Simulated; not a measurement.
**Geometry relaxation of Ga₇FeAs₈ (part 1 of 3)**

System: Ga₇FeAs₈ (defect cell, 16 atoms in the cell).
Method: DFT PBE, scalar-relativistic, plane waves, PAW, spin-polarised.

The structure derives from an entry of the Crystallography Open Database. Figures and captions count atoms from 1; the log counts them from 0 in places.

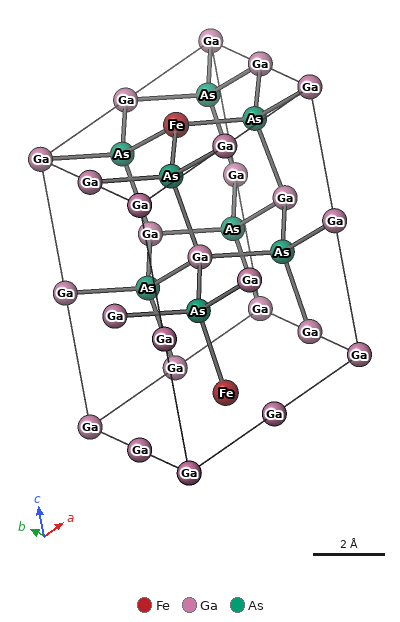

Fig. 1: The structure as given in the input (ball-and-stick view of the cell of the calculation, seen slightly off an axis). Near neighbours in the crystal (not all of them lie inside the picture): Fe has 4 As at 2.37 to 2.55 Å; Ga has 4 As at 2.44 to 2.53 Å; As has 1 Fe at 2.37 to 2.55 Å and 3 Ga at 2.44 to 2.53 Å; As has 4 Ga at 2.49 Å.

**Summary**

| quantity | value |
| --- | --- |
| outcome | converged |
| electrons treated | 227 |
| free energy | −69814.4358 eV |
| Fermi energy | 7.617 eV |
| gap on the k-point mesh | none (metallic) |
| net moment of the cell | 2.70 μB |
| integrated absolute moment | 3.15 μB |
| final volume | 379.30 Å³ |
| largest force (length of the vector) at the end | 0.018 eV/Å |
| hardware | 2 threads of Intel Xeon @ 2.70GHz, 189 GiB of memory available, shared host |
| wall time | 31 min (CPU time 59 min) |
| peak memory | 1.8 GiB |

**Input**
```yaml
crystal:
  lattice:
    - [0.0, 5.7453846542, -5.7453846542]
    - [5.7453846542, 5.7453846542, 0.0]
    - [5.7453846542, 0.0, -5.7453846542]
  atoms:
    - { symbol: Fe, position: [0.5045433393, 0.5033788667, -0.0098457527], spin: 4.0 }
    - { symbol: Ga, position: [0.5, 0.0, 0.0] }
    - { symbol: Ga, position: [1.0, 0.5, 0.0] }
    - { symbol: Ga, position: [1.0, 0.0, 0.0] }
    - { symbol: Ga, position: [0.5, 0.5, 0.5] }
    - { symbol: Ga, position: [0.5, 0.0, 0.5] }
    - { symbol: Ga, position: [1.0, 0.5, 0.5] }
    - { symbol: Ga, position: [1.0, 0.0, 0.5] }
    - { symbol: As, position: [0.3797502827, 0.3721482988, 0.3738710781] }
    - { symbol: As, position: [0.375, 0.875, 0.375] }
    - { symbol: As, position: [0.875, 0.375, 0.375] }
    - { symbol: As, position: [0.875, 0.875, 0.375] }
    - { symbol: As, position: [0.3684350009, 0.3745992565, 0.8813979439] }
    - { symbol: As, position: [0.3748607263, 0.881894809, 0.8738665931] }
    - { symbol: As, position: [0.8622455023, 0.3808953812, 0.8772518752] }
    - { symbol: As, position: [0.875, 0.875, 0.875] }
  host:
    lattice:
      - [0.0, 2.8726923271, 2.8726923271]
      - [2.8726923271, 0.0, 2.8726923271]
      - [2.8726923271, 2.8726923271, 0.0]
    atoms:
      - { symbol: Ga, position: [0.0, 0.0, 0.0] }
      - { symbol: As, position: [0.25, 0.25, 0.25] }
basis:
  ecutwfc: 420
  xc_grid: 2
kpoints:
  mp_grid: { grid: [3, 3, 3], shift: [0.0, 0.0, 0.0] }
hamiltonian:
  xc: pbe
scf:
  occupations: { method: gaussian, width: 0.02 }
output:
  forces: true
  stress: false
  eigenvalues: true
  populations: true
  charged_corrections: { defect_position: [0.5, 0.5, 0.0] }
magnetization:
  spin_polarized: true
relax:
  adjacent_minimum: "off"
  f_tol: 0.025
  max_steps: 45
```

Launched with:
```bash
dft run input.yaml --threads 2 --pin off --max-ram 5120MiB --backend cpu --events-out ev --progress --plain --runs-dir out
```

**Log**
```
Engine: dft, x86_64-unknown-linux-gnu
Pseudopotentials: kind: paw
Pseudopotential: Fe, paw, valence charge 16, recommended cutoff 420 eV (normal), Fe.paw
Pseudopotential: Ga, paw, valence charge 13, recommended cutoff 420 eV (normal), Ga.paw
Pseudopotential: As, paw, valence charge 15, recommended cutoff 420 eV (normal), As.paw
Functional definition: PBE
  parameter kappa = 0.804
  parameter beta = 0.06672455060314922
  exchange = pbe_x(kappa = kappa, mu = beta*pi^2/3)
  correlation = pbe_c(beta = beta)
Crystal: 16 atoms, lattice volume = 379.304 Å³
Basis set: ecut = 420 eV, 7391 PW (Γ), exchange–correlation on 120×120×120 points (8 copies of the dense FFT grid, shifted against one another)
Bands: 139, of which v1, the nominal top of the filled ones, is band 114 counted from 1 (113 counted from 0)
Symmetry: 1 space group operations
Space group: P1 (ITA 1), of the structure as read, at distance tolerance 7.2e-5 Å
Magnetic group: BNS 1.1 (UNI 1), of the structure as read, at distance tolerance 7.2e-5 Å
k-points: 14 of 27 (time reversal used)
Non-local potential: Fe, projectors of the file, l = 0: 3, l = 1: 2, l = 2: 3, l = 3: 1
Non-local potential: Ga, projectors of the file, l = 0: 2, l = 1: 2, l = 2: 3, l = 3: 1
Non-local potential: As, projectors of the file, l = 0: 2, l = 1: 2, l = 2: 3, l = 3: 1
PAW form: soft (Blöchl's): semilocal exchange-correlation on the pseudo side does not see the compensation charge
PAW one-centre angular grid: Fe, 590 points (default); XC on 64 Gauss nodes
PAW one-centre angular grid: Ga, 590 points (default); XC on 64 Gauss nodes
PAW one-centre angular grid: As, 590 points (default); XC on 64 Gauss nodes
Initial density: superposition of atomic densities (chi_scale 0.1, normalization cell)
Starting moments: Σ|m| = 4 μB on 1 of 16 sites
Initial wavefunctions: pseudopotential atomic-orbital guess
Functional: x = pbe(κ = 0.804, μ = 0.2195149727645171), c = pbe(β = 0.06672455060314922)
iter 1 solved again at ethr=2.30e-3 eV; its pass at ethr=3.10e-3 eV (dr2=5.21e0 eV) is discarded
SCF iter   1: F=—  HF=-69814.992337 eV  |F-HF|=—  |Δ(HF+E_count)|=         —  Δρ=1.81e-2 (↑1.77e-2 ↓1.81e-2)  dr2=5.23e0  dr2_m=2.81e-2  M=4.606 μB ∫|m|=4.612 μB  β_m=0.30  ethr=2.30e-3  ⟨swp⟩=1.0  Hψ=17356  notcnv=0
Mixer restart at iter 1: flushing history
preconditioner: auto → Resta (q_TF=auto, 2.505 Å⁻¹)  ε∞=3.9  [insulator: Δε(μ)=0.022 eV  Ē_g=13.244 eV  σ=0.020 eV  W_gap=0.57  n_scr=112 (ndim 8)  ℏωp=22.5 eV  f_vac=0.006  D(μ)=9.01/eV (n_scr^D=58)  ε∞_Penn≈3.9]
spin=Collinear: Resta preconditioning applied to the charge; magnetization (m = ρ↑ − ρ↓) channel mixes plain (no charge-response kernel on spin).
SCF iter   2: F=—  HF=-69814.255114 eV  |F-HF|=—  |Δ(HF+E_count)|=   7.37e-1  Δρ=1.31e-2 (↑1.28e-2 ↓1.31e-2)  dr2=2.42e0  dr2_m=2.58e-2  M=4.356 μB ∫|m|=4.371 μB  β_m=0.54  ethr=2.30e-3  ⟨swp⟩=2.0  Hψ=4602  notcnv=0
preconditioner: auto → Kerker (q_TF=auto, 2.505 Å⁻¹)  [metal: Δε(μ)=0.006 eV  Ē_g=13.441 eV  σ=0.020 eV  W_gap=0.16  n_scr=112 (ndim 8)  ℏωp=22.5 eV  f_vac=0.012  D(μ)=12.68/eV (n_scr^D=112)]
spin=Collinear: Kerker preconditioning applied to the charge; magnetization (m = ρ↑ − ρ↓) channel mixes plain (no charge-response kernel on spin).
SCF iter   3: F=—  HF=-69814.200331 eV  |F-HF|=—  |Δ(HF+E_count)|=   5.48e-2  Δρ=7.32e-3 (↑7.32e-3 ↓6.20e-3)  dr2=4.21e-1  dr2_m=7.54e-2  M=4.008 μB ∫|m|=4.072 μB  β_m=0.62  ethr=1.06e-3  ⟨swp⟩=2.7  Hψ=8102  notcnv=0  defer=320
SCF iter   4: F=—  HF=-69814.225309 eV  |F-HF|=—  |Δ(HF+E_count)|=   2.50e-2  Δρ=7.88e-3 (↑2.38e-3 ↓7.88e-3)  dr2=3.81e-1  dr2_m=7.28e-2  M=3.605 μB ∫|m|=3.751 μB  β_m=0.81  ethr=1.86e-4  ⟨swp⟩=2.9  Hψ=6712  notcnv=0  defer=562
SCF iter   5: F=—  HF=-69814.290214 eV  |F-HF|=—  |Δ(HF+E_count)|=   6.49e-2  Δρ=5.25e-3 (↑5.25e-3 ↓4.23e-3)  dr2=2.26e-1  dr2_m=1.65e-3  M=3.464 μB ∫|m|=3.628 μB  β_m=0.63  ethr=1.68e-4  ⟨swp⟩=3.0  Hψ=7336  notcnv=0  defer=562
SCF iter   6: F=—  HF=-69814.239240 eV  |F-HF|=—  |Δ(HF+E_count)|=         —  Δρ=2.56e-3 (↑1.25e-3 ↓2.56e-3)  dr2=4.05e-2  dr2_m=2.64e-3  M=3.447 μB ∫|m|=3.618 μB  β_m=0.63  ethr=9.94e-5  ⟨swp⟩=2.6  Hψ=7886  notcnv=0  defer=550
Mixer restart at iter 6: flushing history
SCF iter   7: F=—  HF=-69814.256421 eV  |F-HF|=—  |Δ(HF+E_count)|=   1.72e-2  Δρ=1.23e-3 (↑1.23e-3 ↓6.01e-4)  dr2=5.03e-3  dr2_m=1.98e-3  M=3.443 μB ∫|m|=3.614 μB  β_m=0.65  ethr=1.78e-5  ⟨swp⟩=2.7  Hψ=7302  notcnv=0  defer=550
SCF iter   8: F=—  HF=-69814.254239 eV  |F-HF|=—  |Δ(HF+E_count)|=   2.18e-3  Δρ=1.71e-3 (↑3.36e-4 ↓1.71e-3)  dr2=1.34e-2  dr2_m=2.48e-3  M=3.504 μB ∫|m|=3.660 μB  β_m=0.54  ethr=2.22e-6  ⟨swp⟩=2.5  Hψ=7517  notcnv=0  defer=550
SCF iter   9: F=—  HF=-69814.255514 eV  |F-HF|=—  |Δ(HF+E_count)|=   1.28e-3  Δρ=4.82e-4 (↑4.82e-4 ↓2.36e-4)  dr2=1.04e-3  dr2_m=1.02e-4  M=3.511 μB ∫|m|=3.664 μB  β_m=0.67  ethr=2.22e-6  ⟨swp⟩=2.5  Hψ=7255  notcnv=0  defer=550
SCF iter  10: F=—  HF=-69814.255880 eV  |F-HF|=—  |Δ(HF+E_count)|=   3.66e-4  Δρ=1.76e-4 (↑1.56e-4 ↓1.76e-4)  dr2=4.29e-4  dr2_m=3.75e-6  M=3.510 μB ∫|m|=3.662 μB  β_m=0.63  ethr=4.57e-7  ⟨swp⟩=2.0  Hψ=7452  notcnv=0  defer=550
SCF iter  11: F=—  HF=-69814.255906 eV  |F-HF|=—  |Δ(HF+E_count)|=   2.61e-5  Δρ=1.24e-4 (↑6.22e-5 ↓1.24e-4)  dr2=2.38e-4  dr2_m=6.27e-6  M=3.508 μB ∫|m|=3.660 μB  β_m=0.82  ethr=1.89e-7  ⟨swp⟩=2.0  Hψ=5838  notcnv=0  defer=550
SCF iter  12: F=—  HF=-69814.255973 eV  |F-HF|=—  |Δ(HF+E_count)|=   6.73e-5  Δρ=3.69e-5 (↑2.62e-5 ↓3.69e-5)  dr2=3.26e-5  dr2_m=6.82e-7  M=3.512 μB ∫|m|=3.662 μB  β_m=0.71  ethr=1.05e-7  ⟨swp⟩=2.0  Hψ=4860  notcnv=0  defer=550
SCF iter  13: F=—  HF=-69814.255968 eV  |F-HF|=—  |Δ(HF+E_count)|=   4.91e-6  Δρ=3.37e-5 (↑1.76e-5 ↓3.37e-5)  dr2=6.93e-6  dr2_m=1.09e-6  M=3.515 μB ∫|m|=3.664 μB  β_m=0.86  ethr=1.44e-8  ⟨swp⟩=2.0  Hψ=6958  notcnv=0  defer=550
SCF iter  14: F=—  HF=-69814.255971 eV  |F-HF|=—  |Δ(HF+E_count)|=   2.34e-6  Δρ=6.27e-5 (↑1.17e-5 ↓6.27e-5)  dr2=1.72e-5  dr2_m=4.06e-6  M=3.519 μB ∫|m|=3.667 μB  β_m=0.93  ethr=3.05e-9  ⟨swp⟩=2.0  Hψ=7072  notcnv=0  defer=550
SCF iter  15: F=-69814.255967 eV  HF=-69814.255971 eV  |F-HF|=4.48e-6  |Δ(HF+E_count)|=   5.59e-7  Δρ=3.35e-5 (↑4.80e-6 ↓3.35e-5)  dr2=5.41e-6  dr2_m=1.04e-6  M=3.519 μB ∫|m|=3.668 μB  ethr=3.05e-9  ⟨swp⟩=8.2  Hψ=16787  notcnv=0
SCF 1 converged in 15 iterations: F = -69814.255967 eV  dr2 = 5.41e-6
  greatest PAW one-centre occupation: 1.003 electrons in one spin orbital (limit 2), on the Fe atom at site 0 (counted from 0), in its partial waves of l = 1
relax step   1: F+E_penalty+E_count = -69814.25596672 eV  Δ(F+E_penalty+E_count) = +0.000e0 eV  max|allowed force component| = 7.398e-1 eV/Å  Δτ_max = 0.0000 Å  (15 SCF iters, dr2 threshold 1.56e-5 eV, accepted)
Initial density: handed on by an earlier stage of this run
Starting moments: Σ|m| = 4 μB on 1 of 16 sites; this step starts from the density that it was given
Initial wavefunctions: those handed on with the density
iter 1 solved again at ethr=2.33e-5 eV; its pass at ethr=3.10e-3 eV (dr2=5.30e-2 eV) is discarded
SCF iter   1: F=—  HF=-69814.408019 eV  |F-HF|=—  |Δ(HF+E_count)|=         —  Δρ=4.27e-3 (↑4.27e-3 ↓4.24e-3)  dr2=5.36e-2  dr2_m=5.29e-2  M=3.328 μB ∫|m|=3.514 μB  β_m=0.30  ethr=2.33e-5  ⟨swp⟩=2.0  Hψ=11660  notcnv=0  defer=556
preconditioner: auto → Kerker (q_TF=auto, 2.505 Å⁻¹)  [metal: Δε(μ)=0.009 eV  Ē_g=13.604 eV  σ=0.020 eV  W_gap=0.26  n_scr=112 (ndim 8)  ℏωp=22.5 eV  f_vac=0.092  D(μ)=19.35/eV (n_scr^D=168)]
spin=Collinear: Kerker preconditioning applied to the charge; magnetization (m = ρ↑ − ρ↓) channel mixes plain (no charge-response kernel on spin).
SCF iter   2: F=—  HF=-69814.410740 eV  |F-HF|=—  |Δ(HF+E_count)|=   2.72e-3  Δρ=4.07e-3 (↑3.48e-3 ↓4.07e-3)  dr2=4.68e-2  dr2_m=4.29e-2  M=3.238 μB ∫|m|=3.456 μB  β_m=0.55  ethr=2.33e-5  ⟨swp⟩=1.8  Hψ=3952  notcnv=0  defer=557
SCF iter   3: F=—  HF=-69814.423571 eV  |F-HF|=—  |Δ(HF+E_count)|=   1.28e-2  Δρ=3.60e-3 (↑3.60e-3 ↓3.37e-3)  dr2=2.02e-2  dr2_m=3.78e-2  M=2.871 μB ∫|m|=3.253 μB  β_m=0.77  ethr=2.06e-5  ⟨swp⟩=3.0  Hψ=7325  notcnv=0  defer=557
SCF iter   4: F=—  HF=-69814.423626 eV  |F-HF|=—  |Δ(HF+E_count)|=   5.50e-5  Δρ=1.19e-3 (↑4.75e-4 ↓1.19e-3)  dr2=8.17e-3  dr2_m=1.88e-3  M=2.704 μB ∫|m|=3.176 μB  β_m=0.91  ethr=8.91e-6  ⟨swp⟩=2.8  Hψ=7579  notcnv=0  defer=557
SCF iter   5: F=—  HF=-69814.422927 eV  |F-HF|=—  |Δ(HF+E_count)|=   7.00e-4  Δρ=1.28e-3 (↑2.46e-4 ↓1.28e-3)  dr2=4.64e-3  dr2_m=1.82e-3  M=2.704 μB ∫|m|=3.192 μB  β_m=0.95  ethr=3.60e-6  ⟨swp⟩=2.0  Hψ=7220  notcnv=0  defer=557
SCF iter   6: F=—  HF=-69814.423719 eV  |F-HF|=—  |Δ(HF+E_count)|=   7.92e-4  Δρ=2.76e-4 (↑6.93e-5 ↓2.76e-4)  dr2=4.40e-4  dr2_m=6.64e-5  M=2.704 μB ∫|m|=3.195 μB  β_m=0.98  ethr=2.04e-6  ⟨swp⟩=2.0  Hψ=7413  notcnv=0  defer=557
SCF iter   7: F=—  HF=-69814.423791 eV  |F-HF|=—  |Δ(HF+E_count)|=   7.20e-5  Δρ=1.01e-4 (↑7.83e-5 ↓1.01e-4)  dr2=8.56e-5  dr2_m=1.36e-5  M=2.704 μB ∫|m|=3.197 μB  β_m=0.87  ethr=1.94e-7  ⟨swp⟩=2.0  Hψ=7004  notcnv=0  defer=557
SCF iter   8: F=—  HF=-69814.423765 eV  |F-HF|=—  |Δ(HF+E_count)|=   2.53e-5  Δρ=6.49e-5 (↑2.40e-5 ↓6.49e-5)  dr2=3.71e-5  dr2_m=3.32e-6  M=2.704 μB ∫|m|=3.198 μB  β_m=0.93  ethr=3.77e-8  ⟨swp⟩=2.0  Hψ=7014  notcnv=0  defer=557
SCF iter   9: F=—  HF=-69814.423772 eV  |F-HF|=—  |Δ(HF+E_count)|=   6.66e-6  Δρ=5.73e-5 (↑3.86e-5 ↓5.73e-5)  dr2=2.51e-5  dr2_m=3.03e-6  M=2.704 μB ∫|m|=3.198 μB  β_m=0.97  ethr=1.63e-8  ⟨swp⟩=2.0  Hψ=7072  notcnv=0  defer=557
SCF iter  10: F=—  HF=-69814.423777 eV  |F-HF|=—  |Δ(HF+E_count)|=   5.34e-6  Δρ=5.55e-5 (↑3.35e-5 ↓5.55e-5)  dr2=1.48e-5  dr2_m=2.63e-6  M=2.704 μB ∫|m|=3.199 μB  β_m=0.98  ethr=1.11e-8  ⟨swp⟩=2.0  Hψ=7044  notcnv=0  defer=557
SCF iter  11: F=—  HF=-69814.423785 eV  |F-HF|=—  |Δ(HF+E_count)|=   7.29e-6  Δρ=7.11e-5 (↑7.11e-5 ↓4.80e-5)  dr2=1.38e-5  dr2_m=7.42e-6  M=2.704 μB ∫|m|=3.199 μB  β_m=0.99  ethr=6.51e-9  ⟨swp⟩=2.0  Hψ=7072  notcnv=0  defer=557
SCF iter  12: F=—  HF=-69814.423790 eV  |F-HF|=—  |Δ(HF+E_count)|=   5.57e-6  Δρ=1.41e-4 (↑1.69e-5 ↓1.41e-4)  dr2=2.53e-5  dr2_m=1.72e-5  M=2.704 μB ∫|m|=3.199 μB  β_m=1.00  ethr=6.07e-9  ⟨swp⟩=7.1  Hψ=15858  notcnv=0
SCF iter  13: F=—  HF=-69814.423796 eV  |F-HF|=—  |Δ(HF+E_count)|=   5.45e-6  Δρ=1.40e-4 (↑1.17e-5 ↓1.40e-4)  dr2=3.01e-5  dr2_m=1.63e-5  M=2.704 μB ∫|m|=3.199 μB  β_m=1.00  ethr=6.07e-9  ⟨swp⟩=5.0  Hψ=12642  notcnv=0
SCF iter  14: F=—  HF=-69814.423800 eV  |F-HF|=—  |Δ(HF+E_count)|=   4.41e-6  Δρ=1.28e-4 (↑1.51e-5 ↓1.28e-4)  dr2=2.73e-5  dr2_m=1.36e-5  M=2.704 μB ∫|m|=3.199 μB  β_m=0.16  ethr=6.07e-9  ⟨swp⟩=4.7  Hψ=12426  notcnv=0
SCF iter  15: F=—  HF=-69814.423802 eV  |F-HF|=—  |Δ(HF+E_count)|=   1.90e-6  Δρ=1.15e-4 (↑8.09e-6 ↓1.15e-4)  dr2=1.59e-5  dr2_m=1.13e-5  M=2.704 μB ∫|m|=3.199 μB  β_m=0.51  ethr=6.07e-9  ⟨swp⟩=4.0  Hψ=12308  notcnv=0
SCF iter  16: F=-69814.423807 eV  HF=-69814.423808 eV  |F-HF|=1.34e-6  |Δ(HF+E_count)|=   6.45e-6  Δρ=9.05e-5 (↑3.99e-6 ↓9.05e-5)  dr2=9.11e-6  dr2_m=7.06e-6  M=2.704 μB ∫|m|=3.199 μB  ethr=6.07e-9  ⟨swp⟩=5.5  Hψ=13586  notcnv=0
SCF 2 converged in 16 iterations: F = -69814.423807 eV  dr2 = 9.11e-6
[... from here on the iterations of each SCF are left out, up to the last one ...]
```
